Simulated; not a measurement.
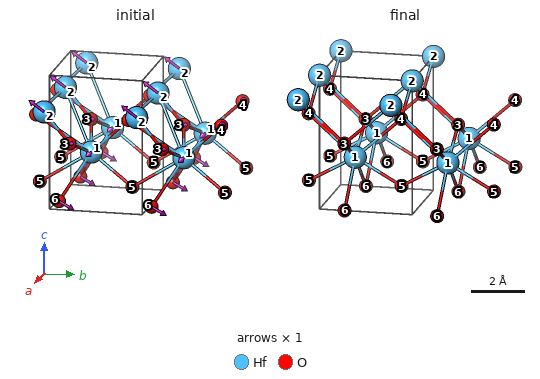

The structure of crystalline HfO2 (set up in P1) before (left) and after (right) a relaxation, at one scale. The purple arrows give the displacements, at their true length.

Style: ball-and-stick. Shown: the cell of the calculation, repeated 2 × 2 × 1 with one cell outlined, slightly off an axis.

Case: all atoms moved at random, sigma 0.25 Å for each component; relaxed back.

The calculation used DFT PBE, scalar-relativistic, plane waves, PAW.

Input file:
```yaml
crystal:
  lattice:
    - [3.6043047997, 0.0, 0.0]
    - [0.0, 3.6043047997, 0.0]
    - [0.0, 0.0, 5.2639671207]
  atoms:
    - { symbol: Hf, position: [0.419841227, 0.548430926, 0.5255946272] }
    - { symbol: Hf, position: [-0.0015269437, 0.1717607927, -0.084138529] }
    - { symbol: O, position: [-0.023445906, 0.4424001579, 0.685657431] }
    - { symbol: O, position: [0.6113840926, -0.0042299349, 0.8190842929] }
    - { symbol: O, position: [0.5035241786, 0.0110550195, 0.2997885432] }
    - { symbol: O, position: [-0.0097766485, 0.3305830388, 0.2540136346] }
basis:
  ecutwfc: 420
kpoints:
  mp_grid: { grid: [6, 6, 4] }
hamiltonian:
  xc: pbe
scf:
  occupations: { method: gaussian, width: 0.05 }
output:
  forces: true
  stress: true
  eigenvalues: true
relax:
  adjacent_minimum: "off"
  f_tol: 0.01
  max_steps: 80
```

Run as
```bash
dft run input.yaml --threads 1 --pin off --max-ram 2560MiB --backend cpu --events-out ev --progress --plain --runs-dir out
```

Describe what moved and what it gained.

Answer. After 9 accepted moves (12 points after the start) the energy has fallen by 13.337 eV per cell of the calculation. The largest force component goes from 25 to 0.0043 eV/Å. The line search rejected the trial steps at points 9, 11 of the run, counted from 0. 1 step only repeated the SCF at the same geometry. The forces were under the threshold at step 7 (counted from 0), but the run went on from there. Hf2 moves most: 0.76 Å along [0 −2 1]. By element the largest moves are Hf 0.76 Å, O 0.69 Å. The cell stays as it was. Near-neighbour distances that change, for instance: Hf2–O6 3.516 → 2.071 Å, Hf2–O3 1.558 → 2.411 Å, Hf1–Hf2 2.893 → 3.664 Å, Hf2–O3 (another image) 2.896 → 2.429 Å. New near contacts form: Hf2–O6 (3.52 → 2.07 Å). Among the angles between lasting bonds that change: O3–Hf2–O6 123.2° → 71.5°, Hf1–O4–Hf2 71.0° → 108.8°, O4–Hf2–O5 135.2° → 167.6°. Within 0.06 Å the space group is P1 at the start and P4_2/nmc at the end; at a tighter tolerance it can be lower.

Run time: the PBE relaxation behind this (6 atoms in its input) took 5.2 min of wall time on one thread of virtual AMD Turin (Zen 5), with a peak memory of 0.5 GiB. The host was shared, and the program was a development build.
